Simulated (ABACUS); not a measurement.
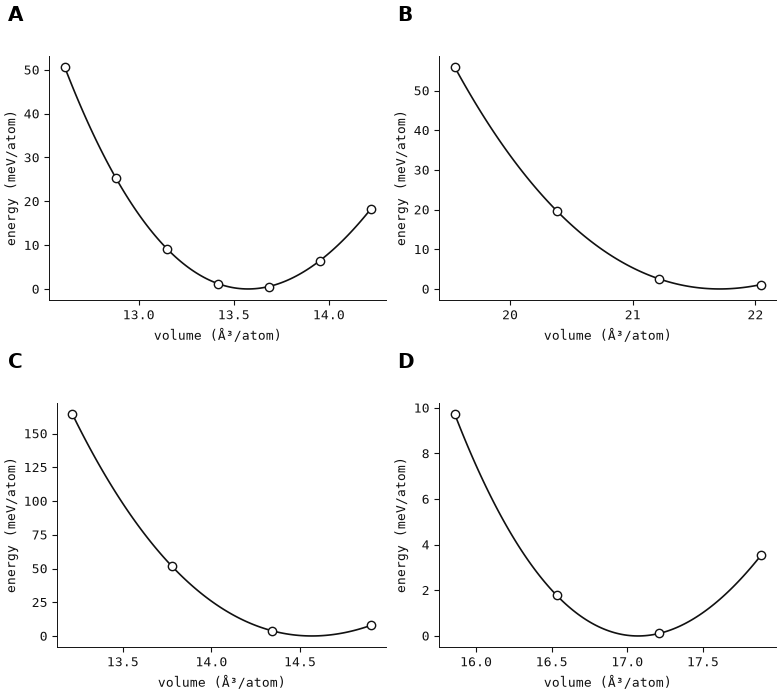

Each panel shows the energy against volume for one of these solids: BaO, Fm-3m (No. 225); Ir, Fm-3m (No. 225); LiCl, Fm-3m (No. 225); Si₂Mo, I4/mmm (No. 139).

How it was computed, with ABACUS 3.10.1: DFT in plane waves or numerical atomic orbitals with pseudopotentials, no spin polarisation; energies at scaled volumes of the given cell, shape and fractions fixed, counted from the fit's minimum, third-order Birch-Murnaghan fit. Level: PBE.

Question: Match the panels to the solids.

Answer: A is Si₂Mo (energy from 0.55 meV/atom to 50.61 meV/atom, V0 13.57 Å³/atom, B0 207 GPa); B is BaO (energy from 1.11 meV/atom to 55.90 meV/atom, V0 21.71 Å³/atom, B0 69.8 GPa); C is Ir (energy from 4 meV/atom to 164 meV/atom, V0 14.57 Å³/atom, B0 346 GPa); D is LiCl (energy from 0.11 meV/atom to 9.71 meV/atom, V0 17.07 Å³/atom, B0 31.8 GPa).

For BaO, limits of the calculation: home made orbitals.

For Ir, limits of the calculation: home made orbitals.

For Si₂Mo, limits of the calculation: home made orbitals; the atomic fractions, and in a volume scan the shape, are frozen while scaling, which makes layered, chain and framework solids too stiff.

Time and hardware: 22 of the runs behind this (PBE equation of state) took 2.7 s to 3.6 min of wall time each (median 29 s), on 4 MPI ranks of various AMD EPYC and Intel Xeon processors. Launch command of the longest: `OMP_NUM_THREADS=1 mpirun -np 4 abacus > log`. The hosts were shared with other jobs, which can slow a run.
